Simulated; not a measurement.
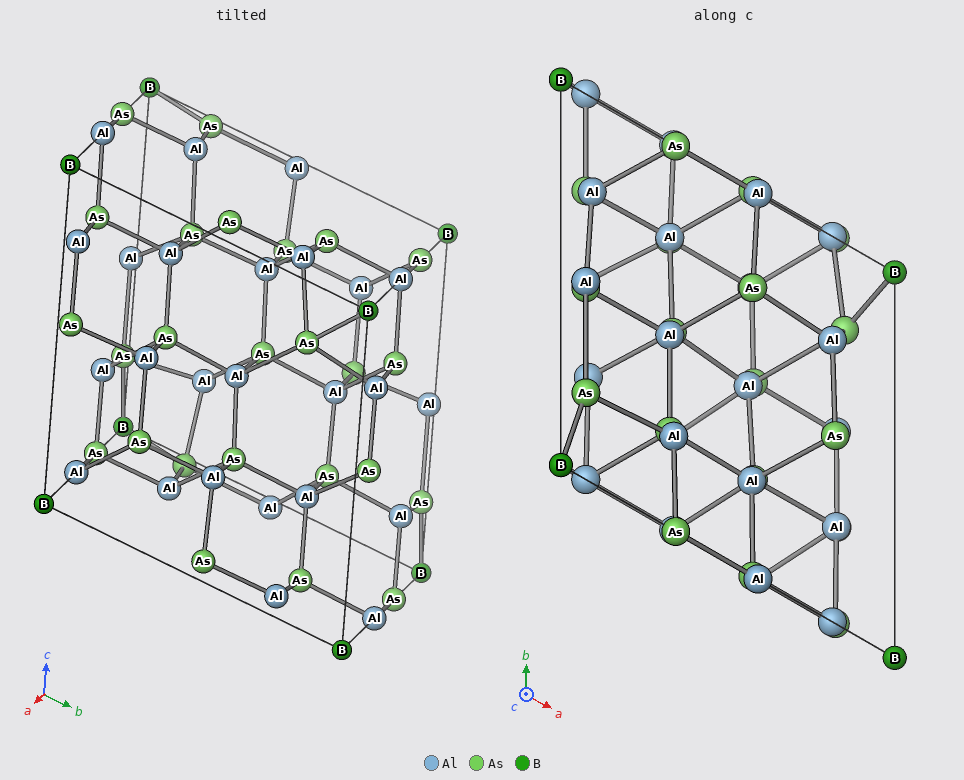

A ball-and-stick rendering, viewed slightly off an axis and along the c axis. Lines trace the edges of the simulation cell. Cell: a = 9.921 Å, b = 9.921 Å, c = 9.921 Å, α = 109.47°, β = 109.47°, γ = 109.47°.

What does the picture show?

Its composition is Al16BAs16. The cell has 33 atoms, namely 16 Al, 1 B, 16 As. The coordination shell of Al holds four As in a distorted tetrahedral arrangement at about 2.4 to 2.9 Å. Around each B lie three As in a trigonal planar arrangement at about 2.1 Å. The bonds build a three-dimensional framework.

The initial geometry was a structure listed in the Materials Project, repeated into a supercell with a point defect put in. The atoms were relaxed in a fixed cell with DFT PBE, scalar-relativistic, plane waves, PAW.

Timing: the PBE relaxation behind this (33 atoms in its input) took 3.1 min of wall time on 4 threads of Arm Neoverse V1, with a peak memory of 2.6 GiB. The host was shared, and the program was a development build.
